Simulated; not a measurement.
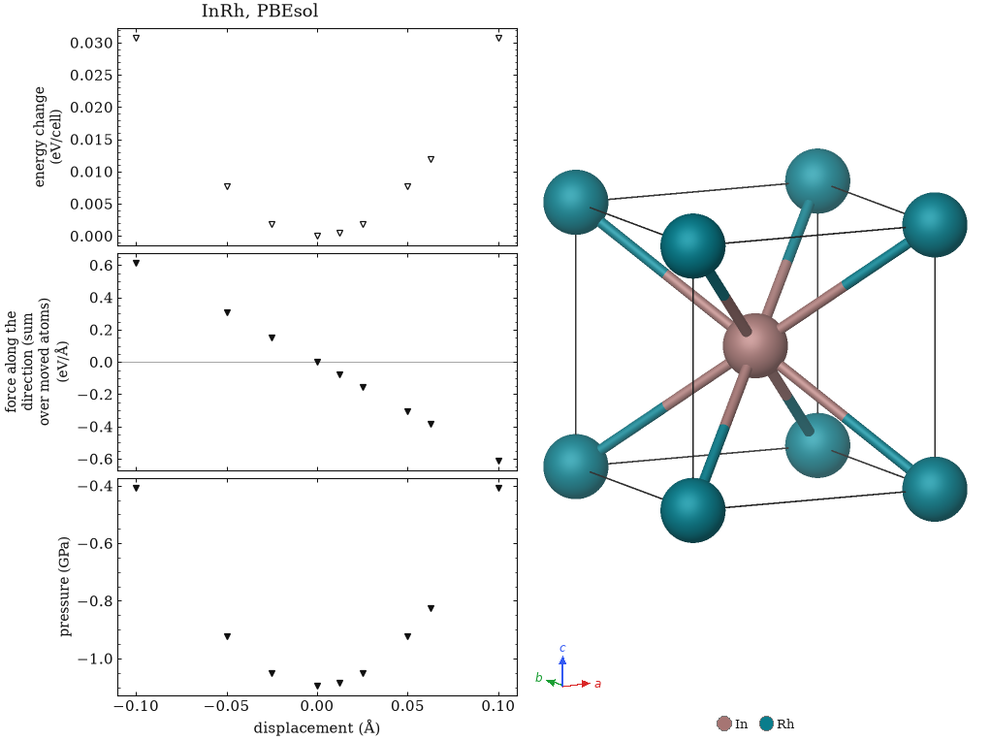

The plot gives the computed energy change, force along the direction (sum over moved atoms) and pressure against displacement for InRh, space group Pm-3m (No. 221). The cell is drawn beside the plot.

The given structure:
```yaml
crystal:
  lattice:
    - [3.19600, 0.00000, 0.00000]
    - [0.00000, 3.19600, 0.00000]
    - [0.00000, 0.00000, 3.19600]
  atoms:
    - { symbol: In, position: [0.50000, 0.50000, 0.50000] }
    - { symbol: Rh, position: [0.00000, 0.00000, 0.00000] }
```

Method: all atoms of one element of a crystal moved along a line, all else fixed, by plane-wave density functional theory with PAW datasets, free energies less that of the undisturbed cell, pressure positive in compression; scalar-relativistic. Level: PBEsol, no spin polarisation.

```tsv
setting	value
wave cutoff	420 eV
k mesh	16×16×16
occupations	Gaussian
smearing width	0.15 eV
k shift	(0, 0, 0) (mesh steps)
start	as given
moved element	In
direction	(0, 1, 0) (Cartesian unit vector)
```

The points at displacement −0.075, −0.025, 0.05 and 0.1 follow from computed ones by symmetry.

The points at displacement −0.0750 Å, 0.0375 Å, 0.0750 Å and 0.0875 Å are left out of the plot. What values does the calculation give there?

```
displacement (Å)  energy change (eV/cell)  force along the direction (sum over moved atoms) (eV/Å)  pressure (GPa)
         -0.0750                   0.0172                                                     0.46          -0.708
          0.0375                   0.0043                                                    -0.23          -0.998
          0.0750                   0.0172                                                    -0.46          -0.708
          0.0875                   0.0235                                                    -0.54          -0.568
```

Note: reference crystal is not relaxed.

Time and hardware: 9 of the runs behind this (PBEsol single point; inputs of 2 atoms) needed 5.3 to 30 s of wall time each (median 19 s), on one thread of Arm Neoverse V1 or Arm Neoverse V2. Launch command: `dft run input.yaml --threads 1 --pin off --max-ram 2560MiB --backend cpu --events-out ev --progress --plain --runs-dir out`. The hosts were shared, and the program was a development build.
